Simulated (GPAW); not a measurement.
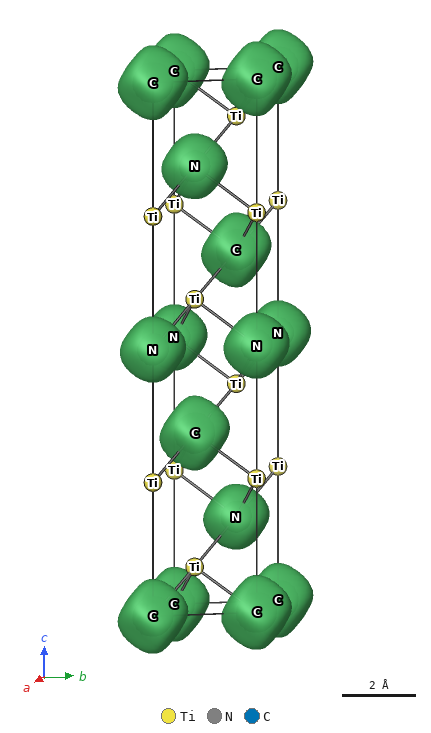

*Ti2CN. Isosurface of the electron localisation function at 0.7 (green), seen slightly off an axis. Core shells and regions of very low density are left out. Sticks mark near contacts.*

Space group R-3m; a cell that goes back to a database of computed crystals (as listed there, or changed since), not necessarily the ambient phase; computed pressure about −6 GPa in this cell.

Method: Kohn-Sham DFT of a periodic cell, PBEsol, PAW data sets made by gpaw-setup for the functional in GPAW.

In a PAW calculation such maps are meaningful between the atoms, not at the nuclei.

**Describe the localisation domains.**

The surface consists of three regions wrapped around C (the valence shell of each) and three regions wrapped around N (the valence shell of each), counted in one cell of 12 atoms. Regions shared between cells count once. Along the contacts the grid gives the following. Ti–C (2.14 Å): the ELF peaks at about 0.80 in the valence shell of C, 0.7 Å from its nucleus, and is about 0.30 at the midpoint. Ti–N (2.15 Å): the ELF peaks at about 0.80 in the valence shell of N, 0.6 Å from its nucleus, and is about 0.20 at the midpoint (no localised pair shows between them).

Timing: the PBEsol single point behind this (4 atoms in its input) took 6.3 min of wall time on one thread of Arm Neoverse V2. The host was shared with other jobs, which can slow a run.
